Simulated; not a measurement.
System: NaHO, space group Cmcm (No. 63).

Input of the run:
```
crystal:
  lattice:
    - [1.6837397033, -5.4259470192, 0.0]
    - [1.6837397033, 5.4259470192, 0.0]
    - [0.0, 0.0, 3.3557784267]
  atoms:
    - { symbol: Na, position: [0.3403135792, 0.6596864208, 0.25] }
    - { symbol: Na, position: [0.6596864208, 0.3403135792, 0.75] }
    - { symbol: H, position: [0.0417007822, 0.9582992178, 0.25] }
    - { symbol: H, position: [0.9582992178, 0.0417007822, 0.75] }
    - { symbol: O, position: [0.8696135626, 0.1303864374, 0.75] }
    - { symbol: O, position: [0.1303864374, 0.8696135626, 0.25] }
kpoints:
  mp_grid: { grid: [6, 6, 6] }
hamiltonian:
  xc: r2scan
scf:
  occupations: { method: fixed }
dielectric: {}
```

Run as:
```bash
dft run input.yaml --threads 4 --pin off --max-ram 5529MiB --backend cpu --events-out ev --progress --plain --runs-dir out
```

Method: Born effective charges by linear response at the zone centre, in units of the proton charge, Cartesian axes of the given cell; DFT, r2SCAN, plane waves, PAW. Level: r2SCAN, no spin polarisation.

```json
{"setting": "periodic directions", "value": "3"}
{"setting": "potentials", "value": "PAW"}
{"setting": "wave cutoff", "value": "500 eV"}
{"setting": "k mesh", "value": "6×6×6"}
```

Describe the result: the mean Born effective charge of each atom. The cases: Na 1; Na 2; H 1; H 2; O 1; O 2.

O 1 and O 2 share the largest size, 1.28 e, and the charges add up to 0.00 e. H 1 and H 2 are equally anisotropic; for H 1: its diagonal components run from 0.10 to 0.44 e.

```
atom  mean Born effective charge (e)  Born charge xx (e)  Born charge zz (e)
Na 1                            1.01               1.000               0.973
Na 2                            1.01               1.000               0.973
 H 1                            0.27               0.267               0.436
 H 2                            0.27               0.267               0.436
 O 1                           -1.28              -1.267              -1.409
 O 2                           -1.28              -1.267              -1.409
```

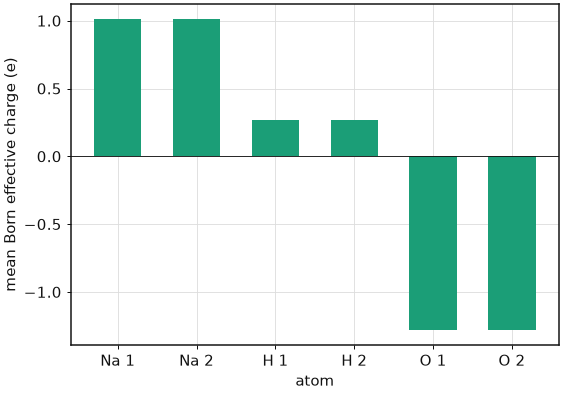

Run time: the run behind this (6 atoms in its input) needed 73 s (wall time) on 4 threads of Intel Xeon 6975P-C (Granite Rapids), with a peak memory of 1.6 GiB. The host was shared with other jobs. The program was a development build.
